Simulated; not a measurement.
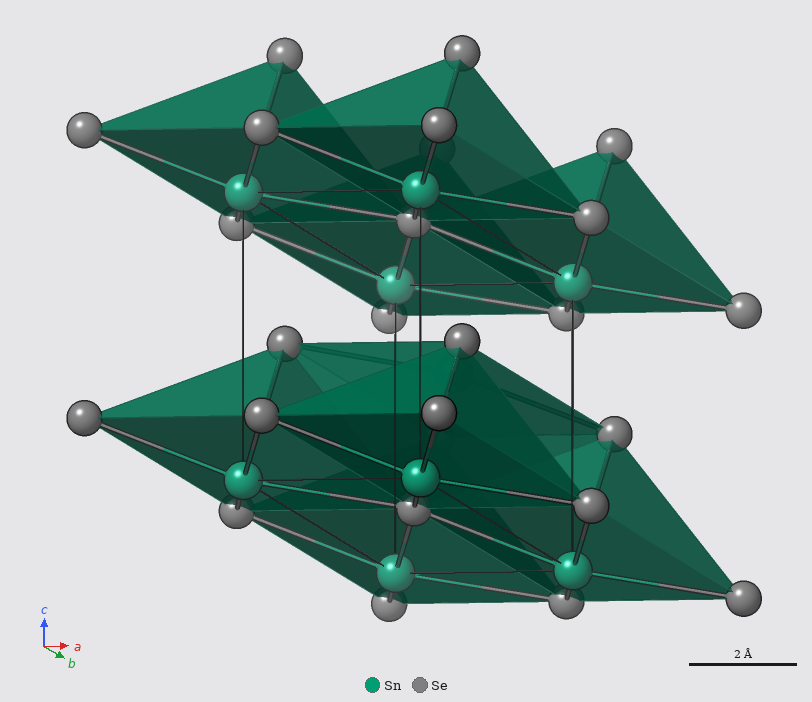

This polyhedral model is shown from a general direction. One unit cell is framed, with atoms on its boundary repeated. A few atoms beyond the faces are included.

SnSe, a = 4.45 Å, b = 4.66 Å, c = 6.17 Å, α = 90.00°, β = 107.79°, γ = 90.00°.

The calculation: DFT PBEsol, scalar-relativistic, plane waves, PAW, with 420 eV cutoff, k-points about 0.22 Å⁻¹ apart, Gaussian smearing of 0.05 eV, no spin polarisation.

**Classify it as metallic or gapped, with the value.**

A semiconductor at this level, with a gap of 0.51 eV on the k-mesh (the true edges may lie between mesh points, so the gap can be somewhat smaller).

**Which way would the volume go on relaxing?**

The computed pressure is -6.4 GPa (stretched: it would shrink). The stress isn't hydrostatic: its largest component is 8.2 GPa in size.

Provenance: a measured structure from the Crystallography Open Database. The cell was then strained or its atoms displaced on purpose. The program was used for an electronic-structure calculation on it.

At this level of theory the cell isn't at rest (stretched, at -6 GPa and forces up to 0.6 eV/Å), so its distances can differ from those at equilibrium, the more so the softer the solid.

Timing: the PBEsol single point behind this (4 atoms in its input) took 75 s (wall time) on one thread (processor not recorded). The program was a development build.
